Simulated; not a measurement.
**Two runs on AlRu**

System: AlRu (P4/mmm, 2 atoms in the cell).
Method of run A: DFT PBE, scalar-relativistic, plane waves, PAW, no spin polarisation.

The structure derives from an entry of the Crystallography Open Database. Text and figures count atoms from 1; the logs count them from 0 in places.

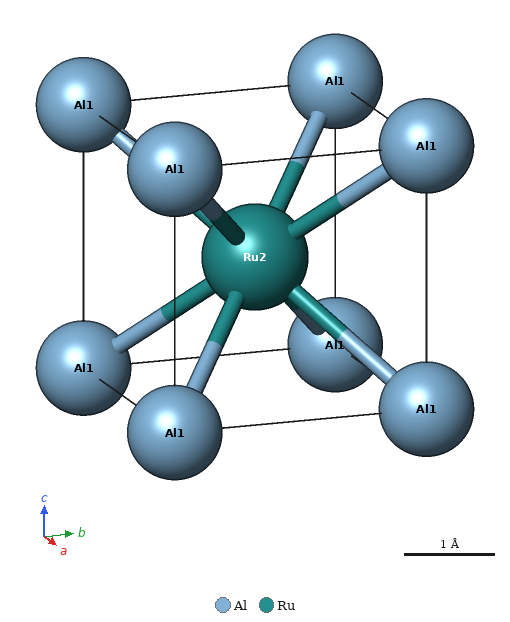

Fig. 1: The structure as given in the input (ball-and-stick view of the cell of the calculation, seen slightly off an axis; atoms are numbered from 1 in the order of the input).

## Input file, run A
```yaml
crystal:
  lattice:
    - [2.9916, 0.0, 0.0]
    - [0.0, 2.9916, 0.0]
    - [0.0, 0.0, 3.043953]
  atoms:
    - { symbol: Al, position: [0.0, 0.0, 0.0] }
    - { symbol: Ru, position: [0.5, 0.5, 0.5] }
basis:
  ecutwfc: 420
kpoints:
  mp_grid: { grid: [16, 16, 16] }
hamiltonian:
  xc: pbe
scf:
  occupations: { method: gaussian, width: 0.15 }
output:
  forces: true
  stress: true
  eigenvalues: true
```

Command:
```bash
dft run input.yaml --threads 1 --pin off --max-ram 2560MiB --backend cpu --events-out ev --progress --plain --runs-dir out
```

Hardware: 1 thread of Intel Xeon @ 2.70GHz, 189 GiB of memory available, shared host.

## Output, shortened to warnings, some set-up lines, iterations and results (run A)
```
Basis set: ecut = 420 eV, 503 PW (Γ), exchange–correlation on 40×40×48 points (8 copies of the dense FFT grid, shifted against one another)
Symmetry: 16 space group operations
k-points: 405 of 4096
Initial density: superposition of atomic densities (neutral atoms: chi_scale 0, normalization atom), corrected by the library's trained network
[...]
SCF iter   1: F=—  HF=-6417.473341 eV  |F-HF|=—  |Δ(HF+E_count)|=         —  Δρ=3.29e-3  dr2=3.45e-3  ethr=1.77e-3  ⟨swp⟩=5.0  Hψ=27231  notcnv=0
SCF iter   2: F=—  HF=-6417.473086 eV  |F-HF|=—  |Δ(HF+E_count)|=   2.55e-4  Δρ=2.04e-3  dr2=1.52e-3  ethr=1.82e-5  ⟨swp⟩=2.3  Hψ=10055  notcnv=0
SCF iter   3: F=—  HF=-6417.472816 eV  |F-HF|=—  |Δ(HF+E_count)|=   2.70e-4  Δρ=2.79e-4  dr2=1.53e-5  ethr=8.00e-6  ⟨swp⟩=2.1  Hψ=7221  notcnv=0
SCF iter   4: F=—  HF=-6417.472741 eV  |F-HF|=—  |Δ(HF+E_count)|=   7.52e-5  Δρ=9.62e-5  dr2=8.89e-7  ethr=8.05e-8  ⟨swp⟩=2.2  Hψ=7994  notcnv=0
SCF iter   5: F=—  HF=-6417.472741 eV  |F-HF|=—  |Δ(HF+E_count)|=   2.10e-7  Δρ=3.41e-5  dr2=2.54e-7  ethr=4.68e-9  ⟨swp⟩=2.4  Hψ=9223  notcnv=0
SCF iter   6: F=-6417.472741 eV  HF=-6417.472741 eV  |F-HF|=9.10e-10  |Δ(HF+E_count)|=   7.45e-8  Δρ=5.53e-6  dr2=2.45e-9  ethr=5.26e-10  ⟨swp⟩=4.5  Hψ=19851  notcnv=0
SCF 1 converged in 6 iterations: F = -6417.472741 eV  dr2 = 2.45e-9
SCF converged after 6 iterations
Free energy (F): -6417.472741 eV
Harris-Foulkes:  -6417.472741 eV  (|F-HF|=9.10e-10)
Internal energy: -6417.453329 eV  (E = F + TS)
E sigma→0 (E₀):  -6417.463035 eV
Entropy (-TS):   -0.019413 eV (-9.706 meV/atom)
Fermi energy:    15.797575 eV
--- Per-component energies (eV) ---
  E_band       = -125.525458
  E_kinetic    = 542.395587
  E_local      = -1814.910024  (includes V_loc(G=0)·N_el)
  E_nonlocal   = 354.533198
  E_hartree    = 644.766482
  E_xc         = -231.885932
  E_vxc        = -270.274267  (∫ρ·V_xc dr)
  E_paw        = -3929.152413  (= ΣΔE_a)
  E_vpaw       = -226.803758  (= ΣTr[D̂ρ^β])
  E_aug_tail   = -0.000172  (compensation charges beyond the density's cutoff)
  E_ewald      = -1983.200054
  E_smearing   = -0.019413  (= −TS)
  E_closure    = 0.000000  (closes the sum)
  Σ components = -6417.472741   (vs F -6417.472741, Δ=0.00e0)
--- Forces (eV/Å), atoms counted from 1 ---
  atom   1  Al    -0.00000000    -0.00000000     0.00000000
  atom   2  Ru     0.00000000     0.00000000     0.00000000
  max |Σ_I F_I| component: 5.00e-29 eV/Å
--- Stress (GPa, compression-positive) ---
        0.005579       0.000000       0.000000
        0.000000       0.005579       0.000000
        0.000000       0.000000      -2.801219
  P = ⅓ Tr σ = -0.9300 GPa (-9.300 kbar)
```

The input of run B differs as follows (lines with − go, lines with + come):
```diff
-  mp_grid: { grid: [16, 16, 16] }
+  mp_grid: { grid: [16, 16, 16], shift: [0.5, 0.5, 0.5] }
+  dispersion: d3bjatm
```

What does this change do to the results?

The total energies belong to different models, so their difference says nothing on which is more stable or more accurate. The pressure goes from −0.93 to −5.99 GPa. The number of SCF iterations is the same. The irreducible k-points go from 405 to 288. On the same kind of shared host run B took about 0.66 times as long.

## Output, shortened to warnings, some set-up lines, iterations and results (run B)
```
Basis set: ecut = 420 eV, 503 PW (Γ), exchange–correlation on 40×40×48 points (8 copies of the dense FFT grid, shifted against one another)
Symmetry: 16 space group operations
k-points: 288 of 4096
Initial density: superposition of atomic densities (neutral atoms: chi_scale 0, normalization atom), corrected by the library's trained network
[...]
SCF iter   1: F=—  HF=-6418.383397 eV  |F-HF|=—  |Δ(HF+E_count)|=         —  Δρ=4.16e-3  dr2=4.46e-3  ethr=1.77e-3  ⟨swp⟩=5.0  Hψ=19201  notcnv=0
SCF iter   2: F=—  HF=-6418.383004 eV  |F-HF|=—  |Δ(HF+E_count)|=   3.93e-4  Δρ=2.47e-3  dr2=1.86e-3  ethr=2.35e-5  ⟨swp⟩=2.0  Hψ=6682  notcnv=0
SCF iter   3: F=—  HF=-6418.382668 eV  |F-HF|=—  |Δ(HF+E_count)|=   3.36e-4  Δρ=2.71e-4  dr2=1.39e-5  ethr=9.81e-6  ⟨swp⟩=2.1  Hψ=5081  notcnv=0
SCF iter   4: F=—  HF=-6418.382596 eV  |F-HF|=—  |Δ(HF+E_count)|=   7.20e-5  Δρ=8.70e-5  dr2=1.12e-6  ethr=7.29e-8  ⟨swp⟩=2.2  Hψ=5612  notcnv=0
SCF iter   5: F=-6418.382596 eV  HF=-6418.382596 eV  |F-HF|=6.23e-8  |Δ(HF+E_count)|=   1.06e-8  Δρ=2.16e-5  dr2=8.74e-8  ethr=5.90e-9  ⟨swp⟩=2.4  Hψ=6611  notcnv=0
SCF iter   6: F=-6418.382596 eV  HF=-6418.382596 eV  |F-HF|=1.90e-9  |Δ(HF+E_count)|=   2.49e-8  Δρ=3.92e-6  dr2=2.82e-9  ethr=4.60e-10  ⟨swp⟩=3.3  Hψ=15632  notcnv=0
SCF 1 converged in 6 iterations: F = -6418.382596 eV  dr2 = 2.82e-9
SCF converged after 6 iterations
Free energy (F): -6418.382596 eV
Harris-Foulkes:  -6418.382596 eV  (|F-HF|=1.90e-9)
Internal energy: -6418.363493 eV  (E = F + TS)
E sigma→0 (E₀):  -6418.373044 eV
Entropy (-TS):   -0.019103 eV (-9.552 meV/atom)
Fermi energy:    15.768544 eV
--- Per-component energies (eV) ---
  E_band       = -125.617481
  E_kinetic    = 542.337515
  E_local      = -1814.747943  (includes V_loc(G=0)·N_el)
  E_nonlocal   = 354.504589
  E_hartree    = 644.665546
  E_xc         = -231.877633
  E_vxc        = -270.263943  (∫ρ·V_xc dr)
  E_paw        = -3929.136238  (= ΣΔE_a)
  E_vpaw       = -226.780684  (= ΣTr[D̂ρ^β])
  E_aug_tail   = -0.000171  (compensation charges beyond the density's cutoff)
  E_ewald      = -1983.200054
  E_disp       = -0.909102  (pairwise vdW)
  E_smearing   = -0.019103  (= −TS)
  E_closure    = -0.000000  (closes the sum)
  Σ components = -6418.382596   (vs F -6418.382596, Δ=0.00e0)
--- Forces (eV/Å), atoms counted from 1 ---
  atom   1  Al    -0.00000000    -0.00000000     0.00000000
  atom   2  Ru    -0.00000000     0.00000000     0.00000000
  max |Σ_I F_I| component: 7.20e-30 eV/Å
--- Stress (GPa, compression-positive) ---
       -5.048879       0.000000       0.000000
        0.000000      -5.048879       0.000000
        0.000000       0.000000      -7.870494
  P = ⅓ Tr σ = -5.9894 GPa (-59.894 kbar)
```

## The two runs side by side

| quantity | run A | run B |
| --- | --- | --- |
| outcome | converged | converged |
| free energy per atom (eV) | −3208.7364 | −3209.1913 |
| energy per atom, smearing taken to zero (eV) | −3208.7315 | −3209.1865 |
| gap on the mesh (eV) | 0.00 | 0.00 |
| pressure (GPa) | −0.93 | −5.99 |
| largest force (eV/Å) | 0.000 | 0.000 |
| SCF iterations | 6 | 6 |
| irreducible k-points | 405 | 288 |
| plane waves at Γ | 503 | 503 |
| wall time (shared host) | 9.3 s | 6.1 s |

For run B: The cell is under a tension of 6.0 GPa at this level, so it is not at its volume of zero pressure.
